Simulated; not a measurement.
Ti$_{17}$CO$_{36}$ (cell with a defect)

The calculation's input:

```
crystal:
  lattice:
    - [-5.6987999826, 5.6987999826, -4.8488731938]
    - [5.6987999826, -5.6987999826, -4.8488731938]
    - [-5.6987999826, -5.6987999826, 4.8488731938]
  atoms:
    - { symbol: C, position: [0.3333333333, 0.0, 0.3333333333] }
    - { symbol: Ti, position: [0.6666666667, 0.6666666667, 0.3333333333] }
    - { symbol: Ti, position: [0.0, 0.0, 0.0] }
    - { symbol: Ti, position: [0.3333333333, 0.6666666667, 0.0] }
    - { symbol: Ti, position: [0.6666666667, 0.0, 0.6666666667] }
    - { symbol: Ti, position: [0.0, 0.3333333333, 0.3333333333] }
    - { symbol: Ti, position: [0.6666666667, 0.3333333333, 0.0] }
    - { symbol: Ti, position: [0.0, 0.6666666667, 0.6666666667] }
    - { symbol: Ti, position: [0.3333333333, 0.3333333333, 0.6666666667] }
    - { symbol: Ti, position: [0.75, 0.25, 0.5] }
    - { symbol: Ti, position: [0.0833333333, 0.9166666667, 0.5] }
    - { symbol: Ti, position: [0.4166666667, 0.25, 0.1666666667] }
    - { symbol: Ti, position: [0.75, 0.9166666667, 0.1666666667] }
    - { symbol: Ti, position: [0.0833333333, 0.25, 0.8333333333] }
    - { symbol: Ti, position: [0.4166666667, 0.5833333333, 0.5] }
    - { symbol: Ti, position: [0.0833333333, 0.5833333333, 0.1666666667] }
    - { symbol: Ti, position: [0.4166666667, 0.9166666667, 0.8333333333] }
    - { symbol: Ti, position: [0.75, 0.5833333333, 0.8333333333] }
    - { symbol: O, position: [0.5435185418, 0.0435185418, 0.5] }
    - { symbol: O, position: [0.8768518752, 0.7101852085, 0.5] }
    - { symbol: O, position: [0.2101852085, 0.0435185418, 0.1666666667] }
    - { symbol: O, position: [0.5435185418, 0.7101852085, 0.1666666667] }
    - { symbol: O, position: [0.8768518752, 0.0435185418, 0.8333333333] }
    - { symbol: O, position: [0.2101852085, 0.3768518752, 0.5] }
    - { symbol: O, position: [0.8768518752, 0.3768518752, 0.1666666667] }
    - { symbol: O, position: [0.2101852085, 0.7101852085, 0.8333333333] }
    - { symbol: O, position: [0.5435185418, 0.3768518752, 0.8333333333] }
    - { symbol: O, position: [0.1268518752, 0.7935185418, 0.3333333333] }
    - { symbol: O, position: [0.4601852085, 0.4601852085, 0.3333333333] }
    - { symbol: O, position: [0.7935185418, 0.7935185418, 0.0] }
    - { symbol: O, position: [0.1268518752, 0.4601852085, 0.0] }
    - { symbol: O, position: [0.4601852085, 0.7935185418, 0.6666666667] }
    - { symbol: O, position: [0.7935185418, 0.1268518752, 0.3333333333] }
    - { symbol: O, position: [0.4601852085, 0.1268518752, 0.0] }
    - { symbol: O, position: [0.7935185418, 0.4601852085, 0.6666666667] }
    - { symbol: O, position: [0.1268518752, 0.1268518752, 0.6666666667] }
    - { symbol: O, position: [0.9564814582, 0.4564814582, 0.5] }
    - { symbol: O, position: [0.2898147915, 0.1231481248, 0.5] }
    - { symbol: O, position: [0.6231481248, 0.4564814582, 0.1666666667] }
    - { symbol: O, position: [0.9564814582, 0.1231481248, 0.1666666667] }
    - { symbol: O, position: [0.2898147915, 0.4564814582, 0.8333333333] }
    - { symbol: O, position: [0.6231481248, 0.7898147915, 0.5] }
    - { symbol: O, position: [0.2898147915, 0.7898147915, 0.1666666667] }
    - { symbol: O, position: [0.6231481248, 0.1231481248, 0.8333333333] }
    - { symbol: O, position: [0.9564814582, 0.7898147915, 0.8333333333] }
    - { symbol: O, position: [0.5398147915, 0.2064814582, 0.3333333333] }
    - { symbol: O, position: [0.8731481248, 0.8731481248, 0.3333333333] }
    - { symbol: O, position: [0.2064814582, 0.2064814582, 0.0] }
    - { symbol: O, position: [0.5398147915, 0.8731481248, 0.0] }
    - { symbol: O, position: [0.8731481248, 0.2064814582, 0.6666666667] }
    - { symbol: O, position: [0.2064814582, 0.5398147915, 0.3333333333] }
    - { symbol: O, position: [0.8731481248, 0.5398147915, 0.0] }
    - { symbol: O, position: [0.2064814582, 0.8731481248, 0.6666666667] }
    - { symbol: O, position: [0.5398147915, 0.5398147915, 0.6666666667] }
  host:
    lattice:
      - [-1.8995999942, 1.8995999942, 4.8488731938]
      - [1.8995999942, -1.8995999942, 4.8488731938]
      - [1.8995999942, 1.8995999942, -4.8488731938]
    atoms:
      - { symbol: Ti, position: [0.0, 0.0, 0.0] }
      - { symbol: Ti, position: [0.75, 0.25, 0.5] }
      - { symbol: O, position: [0.9564814582, 0.4564814582, 0.5] }
      - { symbol: O, position: [0.2064814582, 0.2064814582, 0.0] }
      - { symbol: O, position: [0.5435185418, 0.0435185418, 0.5] }
      - { symbol: O, position: [0.7935185418, 0.7935185418, 0.0] }
basis:
  ecutwfc: 420
  xc_grid: 2
kpoints:
  mp_grid: { grid: [2, 2, 2], shift: [0.5, 0.5, 0.5] }
hamiltonian:
  xc: pbe
scf:
  occupations: { method: gaussian, width: 0.02 }
output:
  forces: true
  stress: false
  eigenvalues: true
  charged_corrections: { defect_position: [0.33333333, 0.0, 0.33333333] }
  write_density: true
  write_potential: true
  elf: true
  volumetric_format: npy
relax:
  adjacent_minimum: "off"
  f_tol: 0.03
  max_steps: 40
```

Command:

```sh
dft run input.yaml --threads 8 --pin off --max-ram 16384MiB --backend cpu --events-out ev --progress --plain --runs-dir out
```

The fields are those of the run's last geometry, not of the input's.

Computed without spin polarisation.

Computed with DFT PBE, scalar-relativistic, plane waves, PAW.

What can the converged valence pseudo-density and electron localisation function tell about the bonding?

Answer. C–O (1.19 Å): the density is about 3.5 e/Å³ at the midpoint; the ELF peaks at about 0.85 between the atoms (inside overlapping PAW spheres, so only a guide) (a short, multiple covalent bond).

Does the calculation make it a metal, or give it a gap?

Answer. It is gapped, with a Kohn–Sham gap of 2.4 eV on the k-point mesh, an upper bound to the gap of this method.

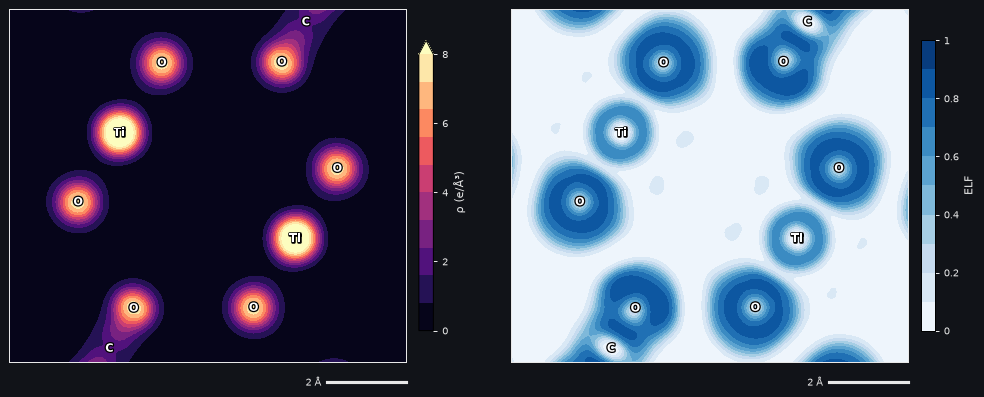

Computed valence pseudo-density and electron localisation function on the (001) plane of the calculation cell, in this order. 

In a PAW calculation such maps are meaningful between the atoms, not at the nuclei.

Run time: the PBE relaxation behind this (54 atoms in its input) took 7.1 min of wall time on 8 threads of Arm Neoverse N1, with a peak memory of 2.7 GiB. The machine was shared, and the program was a development build.
